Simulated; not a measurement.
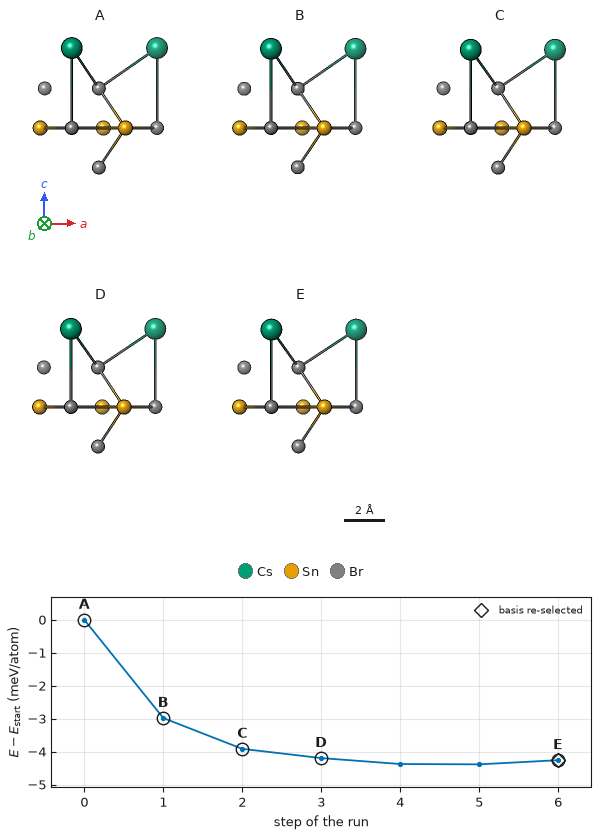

Frames of a relaxation of a crystal of CsSn$_{2}$Br$_{5}$ (built on the database structure type), marked on the history of the run. Style: ball-and-stick. Shown: the atoms within 4.2 Å of the atom that moves most (axes of the conventional cell (2 times the calculation's cell)), along the b axis. Lengths and directions refer to the drawn axes.

Theory: DFT, r2SCAN, plane waves, PAW. (plane-wave cutoff 500 eV; k-point mesh 4 × 4 × 4; occupations fermi dirac; smearing width 0.02 eV; no spin polarisation; cell and atoms relaxed; force threshold 0.005 eV/Å)

**What happens along the run?**

The largest moves relative to the cell, 0.057 Å, are those of Br atoms. By element the largest moves are Br 0.057 Å, Sn 0.026 Å. Cs stays in place. Cell: a = b 8.617 → 8.575 Å (−0.5 %), c 16.167 → 15.653 Å (−3.2 %). Volume −4.1 %. Among the contacts that change: Br–Cs 4.042 → 3.913 Å, Br–Cs 3.832 → 3.752 Å, Br–Sn 2.760 → 2.721 Å, Br–Sn 3.147 → 3.126 Å. Among the angles between lasting bonds that change: Cs–Br–Cs 105.3° → 107.8°. The space group stays I4/mcm (No. 140). The energy falls by 4.3 meV per atom in 5 accepted moves (6 points after the start). Largest force component: 0.15 eV/Å at the start, 0.0011 eV/Å at the end. Pressure: −0.79 GPa at the start and 0.00 GPa at the end. The SCF was repeated once at an unchanged geometry on a basis and grid sized afresh for the cell, which shifted the energy by 0.1 meV per atom at most. Energy changes below include the shifts from bases selected anew. From step 0 to 1: volume −2.8 %, energy −3.0 meV per atom. From step 1 to 2: Br atoms move most (0.06 Å), volume −1.7 %, energy −0.9 meV per atom. From step 2 to 3: Sn atoms move most (0.02 Å), volume +0.2 %, energy −0.3 meV per atom. From step 3 to 6: Sn atoms move most (0.02 Å), volume +0.1 %, energy −0.1 meV per atom.

| step | E − E(0), meV/atom | largest force component, eV/Å | pressure, GPa | volume, Å³/atom | note |
| --- | --- | --- | --- | --- | --- |
| 0 | 0.00 | 0.1480 | -0.79 | 37.514 |  |
| 1 | -2.98 | 0.0405 | -0.15 | 36.474 |  |
| 2 | -3.91 | 0.0164 | 0.03 | 35.859 |  |
| 3 | -4.19 | 0.0094 | 0.02 | 35.924 |  |
| 4 | -4.37 | 0.0038 | 0.01 | 35.944 |  |
| 5 | -4.38 | 0.0011 | 0.00 | 35.972 |  |
| 6 | -4.26 | 0.0011 | 0.00 | 35.972 | same geometry, new basis |

Run time: the r2SCAN relaxation behind this (16 atoms in its input) took 32 s of wall time on one NVIDIA H100 GPU, with 2 threads of AMD EPYC 7R13 (Zen 3). The host was shared, so the time is rough. The program was a development build.
